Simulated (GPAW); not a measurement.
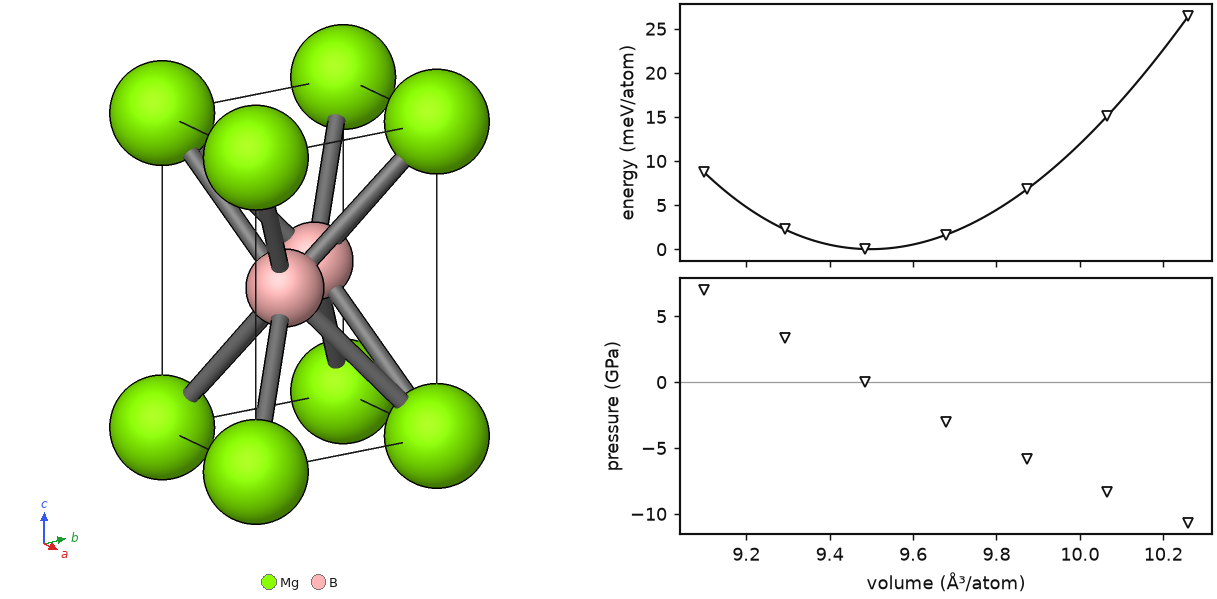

The figure shows the energy and pressure against volume for MgB₂, space group P6/mmm (No. 191). The conventional cell is drawn beside the plot.

Cell as given: a = 3.085 Å, b = 3.085 Å, c = 3.523 Å, α = 90.00°, β = 90.00°, γ = 120.00°; 3 atoms.

Calculation (GPAW 26.7.0): PAW DFT in plane waves, on a grid or in atomic orbitals, no spin polarisation; energies at scaled volumes of the given cell, shape and fractions fixed, counted from the fit's minimum, third-order Birch-Murnaghan fit. Level: PBEsol.

k mesh 10×10×8; occupations Fermi–Dirac; smearing width 0.05 eV; potentials PAW data sets made by gpaw setup for the functional; wave cutoff 800 eV; program settings basis pw.

Question: What equilibrium volume and bulk modulus follow from the curve?

Answer: A third-order Birch–Murnaghan fit gives V0 = 9.50 Å³/atom, B0 = 156 GPa and B′ = 3.6.

Question: What does the pressure do across the range?

Answer: It falls from 7.02 GPa at volume 9.10 Å³/atom to −10.67 GPa at 10.26 Å³/atom, and changes sign near 9.48 Å³/atom.

Note: the atomic fractions, and in a volume scan the shape, are frozen while scaling, which makes layered, chain and framework solids too stiff.

Run time: the PBEsol equation of state behind this (3 atoms in its input) took 2.6 min of wall time on one thread of Arm Neoverse V2. The host was shared with other jobs, which can slow a run.
